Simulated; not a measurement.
**W5HS10: geometry relaxation (part 1 of 3)**

System: W5HS10 (defect cell, 16 atoms in the cell).
Method: DFT PBE, scalar-relativistic, plane waves, PAW, spin-polarised.

The structure derives from a Materials Project entry. It belongs to a series of runs on one base structure; here: H interstitial, charge +0, atoms relaxed at the host's cell. Figures and captions count atoms from 1; the log counts them from 0 in places.

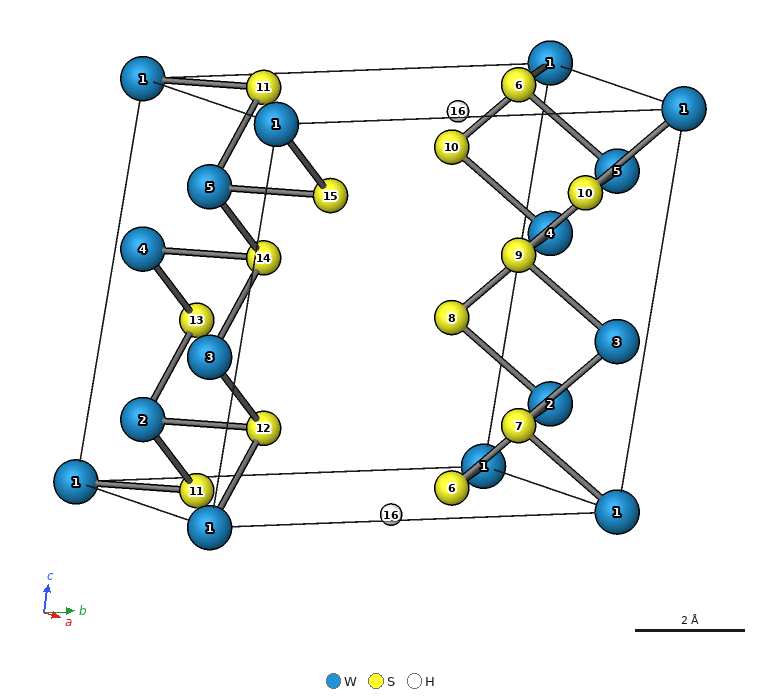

*The structure as given in the input (ball-and-stick view of the cell of the calculation, seen slightly off an axis; atoms are numbered from 1 in the order of the input).*

**Key numbers**

```tsv
quantity	value
outcome	converged
electrons treated	131
free energy	−60971.3624 eV
Fermi energy	9.017 eV
gap on the k-point mesh	0.50 eV
net moment of the cell	1.00 μB
integrated absolute moment	1.24 μB
final volume	328.89 Å³
largest force (length of the vector) at the end	0.014 eV/Å
hardware	4 threads of Intel Xeon @ 2.70GHz, 189 GiB of memory available, shared host
wall time	41 s (CPU time 2.2 min)
peak memory	0.59 GiB
```

The k-point mesh is coarse (a preliminary or cheap run), so energies and forces are approximate. Spin–orbit coupling is left out, which matters for W.

**The input**
```yaml
crystal:
  lattice:
    - [4.781620989, -2.7606701652, 0.0]
    - [1.593873663, -0.9202233884, -7.4744493696]
    - [6.375494652, 5.5213403304, 0.0]
  atoms:
    - { symbol: W, position: [0.0006774491, 0.9979676527, 1.0] }
    - { symbol: W, position: [0.4006774491, 0.9979676527, 0.2] }
    - { symbol: W, position: [0.8006774491, 0.9979676527, 0.4] }
    - { symbol: W, position: [0.2006774491, 0.9979676527, 0.6] }
    - { symbol: W, position: [0.6006774491, 0.9979676527, 0.8] }
    - { symbol: S, position: [0.4040742703, 0.7877771891, 1.0], spin: 0.143 }
    - { symbol: S, position: [0.8040742703, 0.7877771891, 0.2], spin: 0.143 }
    - { symbol: S, position: [0.2040742703, 0.7877771891, 0.4] }
    - { symbol: S, position: [0.6040742703, 0.7877771891, 0.6] }
    - { symbol: S, position: [0.0040742703, 0.7877771891, 0.8], spin: 0.143 }
    - { symbol: S, position: [0.2639482806, 0.2081551582, 1.0], spin: 0.143 }
    - { symbol: S, position: [0.6639482806, 0.2081551582, 0.2], spin: 0.143 }
    - { symbol: S, position: [0.0639482806, 0.2081551582, 0.4] }
    - { symbol: S, position: [0.4639482806, 0.2081551582, 0.6] }
    - { symbol: S, position: [0.8639482806, 0.2081551582, 0.8], spin: 0.143 }
    - { symbol: H, position: [0.83125, 0.5, 0.99375], spin: 0.143 }
  host:
    lattice:
      - [1.593873663, 0.9202233884, 7.4744493696]
      - [-1.593873663, 0.9202233884, 7.4744493696]
      - [0.0, -1.8404467768, 7.4744493696]
    atoms:
      - { symbol: W, position: [0.0006774491, 0.0006774491, 0.0006774491] }
      - { symbol: S, position: [0.4040742703, 0.4040742703, 0.4040742703] }
      - { symbol: S, position: [0.2639482806, 0.2639482806, 0.2639482806] }
basis:
  ecutwfc: 420
  xc_grid: 2
kpoints:
  mp_grid: { grid: [1, 1, 1], shift: [0.0, 0.0, 0.0] }
hamiltonian:
  xc: pbe
scf:
  occupations: { method: gaussian, width: 0.01 }
output:
  forces: true
  stress: false
  eigenvalues: true
  populations: true
  charged_corrections:
    defect_position: [0.83125, 0.5, 0.99375]
    epsilon: [[11.5894, 0.0, 0.0], [0.0, 11.5894, 0.0], [0.0, 0.0, 3.2073]]
magnetization:
  spin_polarized: true
relax:
  adjacent_minimum: "off"
  f_tol: 0.025
  max_steps: 45
```

Launched with:
```bash
dft run input.yaml --threads 4 --pin off --max-ram 10240MiB --backend cpu --events-out ev --progress --plain --runs-dir out
```

**Log**
```
Engine: dft, x86_64-unknown-linux-gnu
Pseudopotentials: kind: paw
Pseudopotential: W, paw, valence charge 14, recommended cutoff 420 eV (normal), W.paw
Pseudopotential: S, paw, valence charge 6, recommended cutoff 420 eV (normal), S.paw
Pseudopotential: H, paw, valence charge 1, recommended cutoff 420 eV (normal), H.paw
Functional definition: PBE
  parameter kappa = 0.804
  parameter beta = 0.06672455060314922
  exchange = pbe_x(kappa = kappa, mu = beta*pi^2/3)
  correlation = pbe_c(beta = beta)
Crystal: 16 atoms, lattice volume = 328.888 Å³
Basis set: ecut = 420 eV, 6405 PW (Γ), exchange–correlation on 80×108×120 points (8 copies of the dense FFT grid, shifted against one another)
Bands: 83, of which v1, the nominal top of the filled ones, is band 66 counted from 1 (65 counted from 0)
Symmetry: 1 space group operations
Space group: P1 (ITA 1), of the structure as read, at distance tolerance 6.9e-5 Å
Magnetic group: BNS 1.1 (UNI 1), of the structure as read, at distance tolerance 6.9e-5 Å
k-points: 1
Non-local potential: W, projectors of the file, l = 0: 3, l = 1: 2, l = 2: 2, l = 3: 1
Non-local potential: S, projectors of the file, l = 0: 2, l = 1: 2, l = 2: 2
Non-local potential: H, projectors of the file, l = 0: 2, l = 1: 1
PAW form: soft (Blöchl's): semilocal exchange-correlation on the pseudo side does not see the compensation charge
PAW one-centre angular grid: W, 590 points (default); XC on 64 Gauss nodes
PAW one-centre angular grid: S, 110 points (default); XC on 64 Gauss nodes
PAW one-centre angular grid: H, 110 points (default); XC on 64 Gauss nodes
Starting moments: Σ|m| = 1.001 μB on 7 of 16 sites
Initial wavefunctions: pseudopotential atomic-orbital guess
Functional: x = pbe(κ = 0.804, μ = 0.2195149727645171), c = pbe(β = 0.06672455060314922)
SCF iter   1: F=—  HF=-60968.854040 eV  |F-HF|=—  |Δ(HF+E_count)|=         —  Δρ=2.01e-2 (↑2.01e-2 ↓1.94e-2)  dr2=5.33e0  dr2_m=7.77e-2  M=1.000 μB ∫|m|=1.086 μB  β_m=0.30  ethr=3.10e-3  ⟨swp⟩=7.0  Hψ=672  notcnv=0  defer=1
Mixer restart at iter 1: flushing history
preconditioner: auto → Resta (q_TF=auto, 2.340 Å⁻¹)  ε∞=6.2  [insulator: Δε(μ)=0.200 eV  Ē_g=8.593 eV  σ=0.010 eV  W_gap=1.00  n_scr=66 (ndim 8)  ℏωp=19.5 eV  f_vac=0.138  D(μ)=0.00/eV (n_scr^D=0)  ε∞_Penn≈6.2]
spin=Collinear: Resta preconditioning applied to the charge; magnetization (m = ρ↑ − ρ↓) channel mixes plain (no charge-response kernel on spin).
SCF iter   2: F=—  HF=-60969.423056 eV  |F-HF|=—  |Δ(HF+E_count)|=   5.69e-1  Δρ=1.44e-2 (↑1.44e-2 ↓1.41e-2)  dr2=2.71e0  dr2_m=6.68e-2  M=1.000 μB ∫|m|=1.109 μB  β_m=0.62  ethr=3.10e-3  ⟨swp⟩=2.0  Hψ=201  notcnv=0  defer=26
SCF iter   3: F=—  HF=-60970.627399 eV  |F-HF|=—  |Δ(HF+E_count)|=    1.20e0  Δρ=4.47e-3 (↑4.47e-3 ↓4.31e-3)  dr2=3.80e-1  dr2_m=1.27e-2  M=1.000 μB ∫|m|=1.194 μB  β_m=0.63  ethr=2.07e-3  ⟨swp⟩=2.5  Hψ=251  notcnv=0  defer=26
SCF iter   4: F=—  HF=-60970.712746 eV  |F-HF|=—  |Δ(HF+E_count)|=   8.53e-2  Δρ=2.49e-3 (↑2.29e-3 ↓2.49e-3)  dr2=1.02e-1  dr2_m=5.08e-3  M=1.000 μB ∫|m|=1.218 μB  β_m=0.74  ethr=2.90e-4  ⟨swp⟩=3.0  Hψ=236  notcnv=0  defer=26
SCF iter   5: F=—  HF=-60970.724645 eV  |F-HF|=—  |Δ(HF+E_count)|=         —  Δρ=1.48e-3 (↑1.21e-3 ↓1.48e-3)  dr2=6.74e-2  dr2_m=1.49e-3  M=1.000 μB ∫|m|=1.224 μB  β_m=0.74  ethr=7.77e-5  ⟨swp⟩=3.0  Hψ=253  notcnv=0  defer=27
Mixer restart at iter 5: flushing history
SCF iter   6: F=—  HF=-60970.732130 eV  |F-HF|=—  |Δ(HF+E_count)|=   7.49e-3  Δρ=1.36e-3 (↑1.24e-3 ↓1.36e-3)  dr2=7.12e-2  dr2_m=5.78e-4  M=1.000 μB ∫|m|=1.227 μB  β_m=0.61  ethr=5.15e-5  ⟨swp⟩=3.0  Hψ=248  notcnv=0  defer=27
SCF iter   7: F=—  HF=-60970.726451 eV  |F-HF|=—  |Δ(HF+E_count)|=   5.68e-3  Δρ=4.91e-4 (↑4.69e-4 ↓4.91e-4)  dr2=3.94e-3  dr2_m=3.71e-4  M=1.000 μB ∫|m|=1.227 μB  β_m=0.80  ethr=5.15e-5  ⟨swp⟩=2.0  Hψ=182  notcnv=0  defer=27
SCF iter   8: F=—  HF=-60970.729216 eV  |F-HF|=—  |Δ(HF+E_count)|=   2.77e-3  Δρ=3.69e-4 (↑2.96e-4 ↓3.69e-4)  dr2=4.41e-3  dr2_m=6.62e-5  M=1.000 μB ∫|m|=1.226 μB  β_m=0.80  ethr=3.01e-6  ⟨swp⟩=2.5  Hψ=259  notcnv=0  defer=27
SCF iter   9: F=—  HF=-60970.729384 eV  |F-HF|=—  |Δ(HF+E_count)|=   1.68e-4  Δρ=9.73e-5 (↑6.50e-5 ↓9.73e-5)  dr2=3.06e-4  dr2_m=5.22e-6  M=1.000 μB ∫|m|=1.225 μB  β_m=0.90  ethr=3.01e-6  ⟨swp⟩=2.0  Hψ=237  notcnv=0  defer=27
SCF iter  10: F=—  HF=-60970.729470 eV  |F-HF|=—  |Δ(HF+E_count)|=   8.62e-5  Δρ=6.51e-5 (↑6.35e-5 ↓6.51e-5)  dr2=1.51e-4  dr2_m=1.40e-7  M=1.000 μB ∫|m|=1.223 μB  β_m=0.74  ethr=2.34e-7  ⟨swp⟩=2.5  Hψ=240  notcnv=0  defer=27
SCF iter  11: F=—  HF=-60970.729459 eV  |F-HF|=—  |Δ(HF+E_count)|=   1.12e-5  Δρ=2.13e-5 (↑1.84e-5 ↓2.13e-5)  dr2=9.86e-6  dr2_m=2.11e-7  M=1.000 μB ∫|m|=1.222 μB  β_m=0.78  ethr=1.19e-8  ⟨swp⟩=12.0  Hψ=893  notcnv=0
SCF iter  12: F=-60970.729463 eV  HF=-60970.729463 eV  |F-HF|=8.08e-8  |Δ(HF+E_count)|=   4.44e-6  Δρ=7.90e-6 (↑7.90e-6 ↓7.68e-6)  dr2=1.37e-6  dr2_m=1.65e-8  M=1.000 μB ∫|m|=1.222 μB  ethr=7.53e-9  ⟨swp⟩=5.5  Hψ=580  notcnv=0
SCF 1 converged in 12 iterations: F = -60970.729463 eV  dr2 = 1.37e-6
  greatest PAW one-centre occupation: 1.000 electrons in one spin orbital (limit 2), on the W atom at site 2 (counted from 0), in its partial waves of l = 0
relax step   1: F+E_penalty+E_count = -60970.72946315 eV  Δ(F+E_penalty+E_count) = +0.000e0 eV  max|allowed force component| = 3.695e-1 eV/Å  Δτ_max = 0.0000 Å  (12 SCF iters, dr2 threshold 1.56e-5 eV, accepted)
Initial density: handed on by an earlier stage of this run
Starting moments: Σ|m| = 1.001 μB on 7 of 16 sites; this step starts from the density that it was given
Initial wavefunctions: those handed on with the density
iter 1 solved again at ethr=2.12e-5 eV; its pass at ethr=3.10e-3 eV (dr2=2.78e-2 eV) is discarded
SCF iter   1: F=—  HF=-60970.745681 eV  |F-HF|=—  |Δ(HF+E_count)|=         —  Δρ=1.85e-3 (↑1.85e-3 ↓1.70e-3)  dr2=2.76e-2  dr2_m=3.23e-3  M=1.000 μB ∫|m|=1.232 μB  β_m=0.65  ethr=2.12e-5  ⟨swp⟩=2.5  Hψ=491  notcnv=0  defer=27
preconditioner: auto → Resta (q_TF=auto, 2.340 Å⁻¹)  ε∞=6.5  [insulator: Δε(μ)=1.320 eV  Ē_g=8.367 eV  σ=0.010 eV  W_gap=1.00  n_scr=66 (ndim 8)  ℏωp=19.5 eV  f_vac=0.151  D(μ)=0.00/eV (n_scr^D=0)  ε∞_Penn≈6.5]
spin=Collinear: Resta preconditioning applied to the charge; magnetization (m = ρ↑ − ρ↓) channel mixes plain (no charge-response kernel on spin).
SCF iter   2: F=—  HF=-60970.755120 eV  |F-HF|=—  |Δ(HF+E_count)|=   9.44e-3  Δρ=7.97e-4 (↑7.97e-4 ↓6.80e-4)  dr2=4.97e-3  dr2_m=6.12e-4  M=1.000 μB ∫|m|=1.233 μB  β_m=0.55  ethr=2.10e-5  ⟨swp⟩=3.0  Hψ=234  notcnv=0  defer=27
SCF iter   3: F=—  HF=-60970.760757 eV  |F-HF|=—  |Δ(HF+E_count)|=   5.64e-3  Δρ=4.30e-4 (↑4.30e-4 ↓3.79e-4)  dr2=1.08e-3  dr2_m=1.98e-4  M=1.000 μB ∫|m|=1.235 μB  β_m=0.75  ethr=3.80e-6  ⟨swp⟩=2.5  Hψ=242  notcnv=0  defer=27
SCF iter   4: F=—  HF=-60970.762792 eV  |F-HF|=—  |Δ(HF+E_count)|=   2.04e-3  Δρ=9.42e-5 (↑8.04e-5 ↓9.42e-5)  dr2=1.21e-4  dr2_m=1.01e-5  M=1.000 μB ∫|m|=1.239 μB  β_m=0.86  ethr=8.28e-7  ⟨swp⟩=2.5  Hψ=266  notcnv=0  defer=27
SCF iter   5: F=—  HF=-60970.762862 eV  |F-HF|=—  |Δ(HF+E_count)|=   6.99e-5  Δρ=7.20e-5 (↑6.09e-5 ↓7.20e-5)  dr2=1.38e-4  dr2_m=3.07e-6  M=1.000 μB ∫|m|=1.240 μB  β_m=0.86  ethr=9.20e-8  ⟨swp⟩=2.0  Hψ=238  notcnv=0  defer=27
SCF iter   6: F=—  HF=-60970.762864 eV  |F-HF|=—  |Δ(HF+E_count)|=   1.80e-6  Δρ=3.45e-5 (↑3.07e-5 ↓3.45e-5)  dr2=2.04e-5  dr2_m=1.64e-6  M=1.000 μB ∫|m|=1.241 μB  β_m=0.93  ethr=9.20e-8  ⟨swp⟩=2.0  Hψ=219  notcnv=0  defer=27
iter 7 did not close the SCF: its close was put off for a magnetic moment that had not settled (scf_convergence_deferred on its scf_iter line)
SCF iter   7: F=-60970.762876 eV  HF=-60970.762876 eV  |F-HF|=1.88e-8  |Δ(HF+E_count)|=   1.23e-5  Δρ=1.35e-5 (↑1.35e-5 ↓1.35e-5)  dr2=3.26e-6  dr2_m=2.47e-7  M=1.000 μB ∫|m|=1.241 μB  β_m=0.96  ethr=6.51e-9  ⟨swp⟩=11.0  Hψ=861  notcnv=0
SCF iter   8: F=-60970.762875 eV  HF=-60970.762879 eV  |F-HF|=4.52e-6  |Δ(HF+E_count)|=   2.65e-6  Δρ=1.21e-5 (↑1.21e-5 ↓1.11e-5)  dr2=5.26e-6  dr2_m=1.41e-8  M=1.000 μB ∫|m|=1.242 μB  ethr=2.49e-9  ⟨swp⟩=3.5  Hψ=580  notcnv=0
SCF 2 converged in 8 iterations: F = -60970.762875 eV  dr2 = 5.26e-6
relax step   2: F+E_penalty+E_count = -60970.76287461 eV  Δ(F+E_penalty+E_count) = -3.341e-2 eV  max|allowed force component| = 2.027e-1 eV/Å  Δτ_max = 0.0566 Å  (8 SCF iters, dr2 threshold 8.53e-6 eV, accepted)
[... from here on the SCF iterations and repeated set-up lines of each step are left out, up to the last step ...]
SCF 3 converged in 9 iterations: F = -60970.782532 eV  dr2 = 1.36e-7
relax step   3: F+E_penalty+E_count = -60970.78253229 eV  Δ(F+E_penalty+E_count) = -1.966e-2 eV  max|allowed force component| = 1.057e-1 eV/Å  Δτ_max = 0.0909 Å  (9 SCF iters, dr2 threshold 2.57e-6 eV, accepted)
SCF 4 converged in 9 iterations: F = -60970.808288 eV  dr2 = 4.33e-7
relax step   4: F+E_penalty+E_count = -60970.80828820 eV  Δ(F+E_penalty+E_count) = -2.576e-2 eV  max|allowed force component| = 1.365e-1 eV/Å  Δτ_max = 0.1964 Å  (9 SCF iters, dr2 threshold 3.03e-6 eV, accepted)
SCF 5 converged in 8 iterations: F = -60970.845413 eV  dr2 = 4.67e-6
relax step   5: F+E_penalty+E_count = -60970.84541268 eV  Δ(F+E_penalty+E_count) = -3.712e-2 eV  max|allowed force component| = 1.889e-1 eV/Å  Δτ_max = 0.1953 Å  (8 SCF iters, dr2 threshold 5.06e-6 eV, accepted)
SCF 6 converged in 8 iterations: F = -60970.898306 eV  dr2 = 7.26e-6
relax step   6: F+E_penalty+E_count = -60970.89830567 eV  Δ(F+E_penalty+E_count) = -5.289e-2 eV  max|allowed force component| = 2.389e-1 eV/Å  Δτ_max = 0.1952 Å  (8 SCF iters, dr2 threshold 3.57e-5 eV, accepted)
SCF 7 converged in 8 iterations: F = -60970.968298 eV  dr2 = 1.39e-6
relax step   7: F+E_penalty+E_count = -60970.96829762 eV  Δ(F+E_penalty+E_count) = -6.999e-2 eV  max|allowed force component| = 3.931e-1 eV/Å  Δτ_max = 0.1954 Å  (8 SCF iters, dr2 threshold 5.71e-5 eV, accepted)
SCF 8 converged in 7 iterations: F = -60971.063539 eV  dr2 = 7.31e-6
relax step   8: F+E_penalty+E_count = -60971.06353913 eV  Δ(F+E_penalty+E_count) = -9.524e-2 eV  max|allowed force component| = 5.844e-1 eV/Å  Δτ_max = 0.1952 Å  (7 SCF iters, dr2 threshold 1.00e-4 eV, accepted)
SCF 9 converged in 8 iterations: F = -60971.209825 eV  dr2 = 4.83e-6
relax step   9: F+E_penalty+E_count = -60971.20982535 eV  Δ(F+E_penalty+E_count) = -1.463e-1 eV  max|allowed force component| = 6.092e-1 eV/Å  Δτ_max = 0.1945 Å  (8 SCF iters, dr2 threshold 1.00e-4 eV, accepted)
SCF 10 converged in 7 iterations: F = -60971.208732 eV  dr2 = 5.06e-5
relax step  10: F+E_penalty+E_count = -60971.20873180 eV  Δ(F+E_penalty+E_count) = +1.094e-3 eV  max|allowed force component| = 1.591e0 eV/Å  Δτ_max = 0.1983 Å  (7 SCF iters, dr2 threshold 1.00e-4 eV, rejected (line search))
SCF 11 converged in 12 iterations: F = -60971.318744 eV  dr2 = 9.31e-8
relax step  11: F+E_penalty+E_count = -60971.31874358 eV  Δ(F+E_penalty+E_count) = -1.089e-1 eV  max|allowed force component| = 3.529e-1 eV/Å  Δτ_max = 0.0767 Å  (12 SCF iters, accepted)
SCF 12 converged in 6 iterations: F = -60971.349943 eV  dr2 = 5.12e-6
relax step  12: F+E_penalty+E_count = -60971.34994255 eV  Δ(F+E_penalty+E_count) = -3.120e-2 eV  max|allowed force component| = 2.011e-1 eV/Å  Δτ_max = 0.1000 Å  (6 SCF iters, dr2 threshold 4.18e-5 eV, accepted)
SCF 13 converged in 6 iterations: F = -60971.358986 eV  dr2 = 5.63e-6
relax step  13: F+E_penalty+E_count = -60971.35898611 eV  Δ(F+E_penalty+E_count) = -9.044e-3 eV  max|allowed force component| = 2.175e-1 eV/Å  Δτ_max = 0.1004 Å  (6 SCF iters, dr2 threshold 1.31e-5 eV, accepted)
SCF 14 converged in 6 iterations: F = -60971.361324 eV  dr2 = 1.07e-6
relax step  14: F+E_penalty+E_count = -60971.36132381 eV  Δ(F+E_penalty+E_count) = -2.338e-3 eV  max|allowed force component| = 9.419e-2 eV/Å  Δτ_max = 0.0284 Å  (6 SCF iters, dr2 threshold 1.53e-5 eV, accepted)
SCF 15 converged in 6 iterations: F = -60971.362136 eV  dr2 = 1.42e-7
relax step  15: F+E_penalty+E_count = -60971.36213611 eV  Δ(F+E_penalty+E_count) = -8.123e-4 eV  max|allowed force component| = 2.519e-2 eV/Å  Δτ_max = 0.0286 Å  (6 SCF iters, dr2 threshold 1.66e-6 eV, accepted)
```
